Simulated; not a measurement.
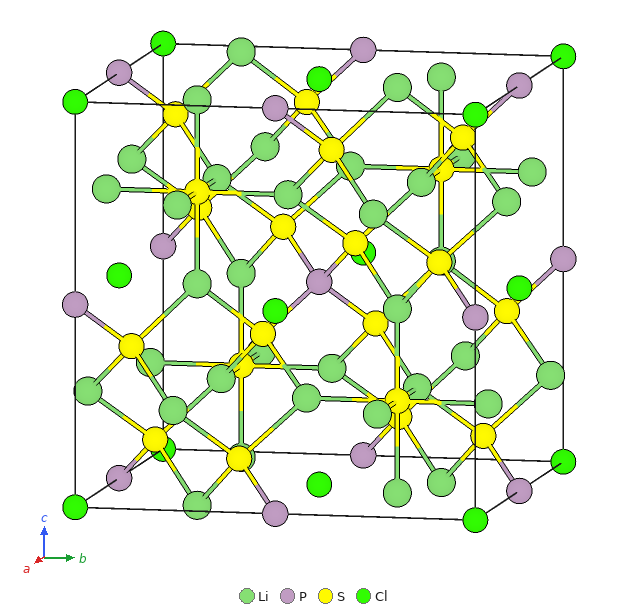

Figure: ball-and-stick view slightly off an axis. The wireframe shows the conventional unit cell.

Cell dimensions are a = 10.28 Å, b = 10.28 Å, c = 10.28 Å, α = 90.00°, β = 90.00°, γ = 90.00°.

The composition is Li₆PS₅Cl.

Give the crystal system and centring.

Face-centred cubic.

What lies around Li?

Three S in a distorted trigonal planar arrangement at about 2.3 to 2.4 Å.

How far does the bonding extend?

With all bonds counted the structure is a three-dimensional framework. Leaving out the bonds to Li, what remains is separate PS4 groups.

Starting structure: a structure listed in the Materials Project. Earlier steps of the study may have refined or changed the cell and positions. It went into a calculation with the program.

Run time: the run behind this (13 atoms in its input) took 15 s of wall time on one thread of AMD EPYC 9R14 (Zen 4), with a peak memory of 1.1 GiB. The host was shared, so the time is rough. The program was a development build.
